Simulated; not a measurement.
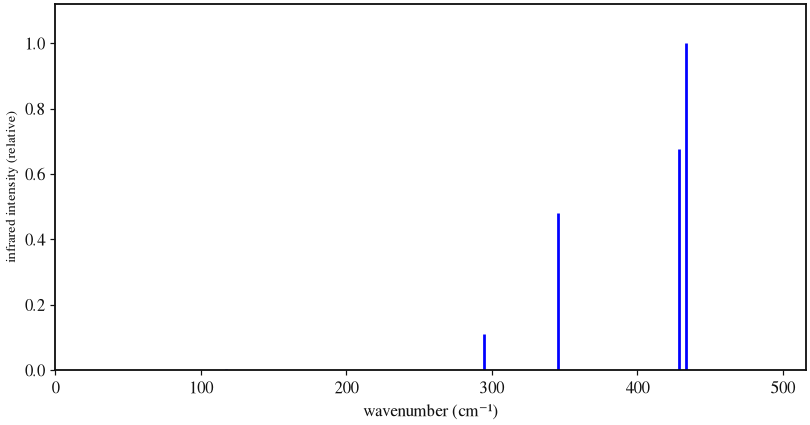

The figure shows the infrared spectrum of the zone-centre phonons. The spectrum is scaled to its strongest line. These are zero-field (TO) frequencies; inactive modes don't show.

Method: perturbation theory at the zone centre of a relaxed insulator, optical modes (intensities summed over a level), dielectric tensors and Born charges, a negative frequency is imaginary, spin-unpolarised plane waves. Level: PBEsol.

For which of these solids was it computed?
A. LiCNO, R3m (No. 160), 10.8 Å³/atom
B. AlGaP₂, P-4m2 (No. 115), 20.3 Å³/atom
C. BaCd₂As₂, P-3m1 (No. 164), 26.6 Å³/atom

B, AlGaP₂: strongest line at 433.9, highest clear line at 433.9 cm⁻¹. The others give: LiCNO, strongest line at 2252.3, highest clear line at 2252.3 cm⁻¹; BaCd₂As₂, strongest line at 155.2, highest clear line at 155.2 cm⁻¹.

For AlGaP₂, limits of the calculation: response not fully shown to be converged on the k mesh.

For BaCd₂As₂, limits of the calculation: response not fully shown to be converged on the k mesh.

Time and hardware: 3 timed runs behind this (PBEsol phonon) took 1.9 to 3.3 min of wall time each, on 2 to 4 threads of Arm Neoverse N1 or Intel Xeon Platinum 8375C (Ice Lake). The hosts were shared, so the times are rough. The program was a development build.
